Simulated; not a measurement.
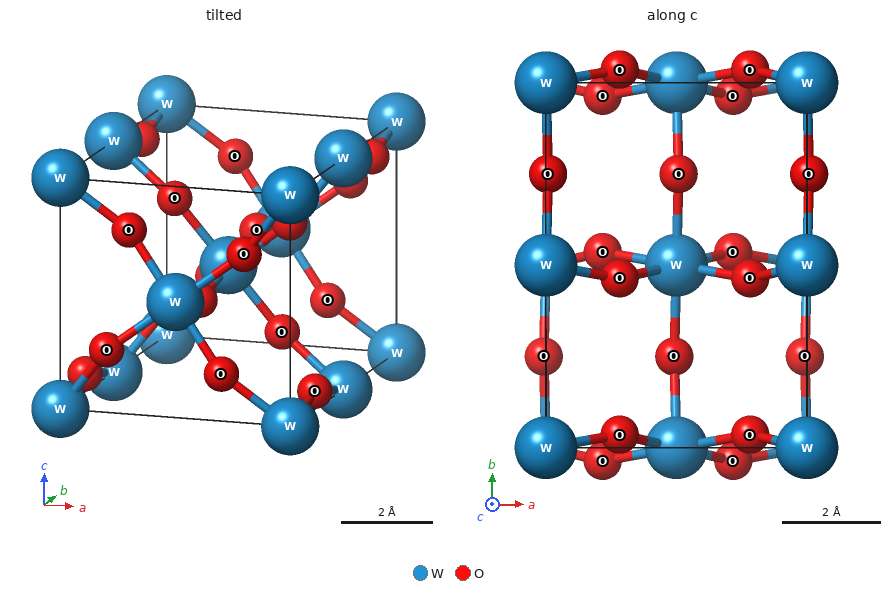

Ball-and-stick representation of a periodic structure, projected slightly off an axis and along the c axis. Atoms at the boundary of the conventional unit cell (the box) are drawn once for each face, edge or corner they touch.

Cell: a = 5.340 Å, b = 7.468 Å, c = 5.238 Å, α = 90.00°, β = 90.00°, γ = 90.00°.

Q: What composition does the cell have?

A: WO$_{3}$. The cell holds 4 W, 12 O, counting shared atoms by their share.

Q: Identify the space group.

A: Pnma (No. 62), with W on 4a, O on 8d and O on 4c.

Q: What extended units do the bonds make?

A: The bonds build a three-dimensional framework.

The model was built from a structure listed in the Materials Project. Earlier steps of the study may have refined or changed the cell and positions. It was run through an electronic-structure code as a DFT input.

Run time: a run of the calculation behind this (16 atoms in its input) took 4.5 min of wall time on one thread of Arm Neoverse V1. The host was shared, so the time is rough. The program was a development build.
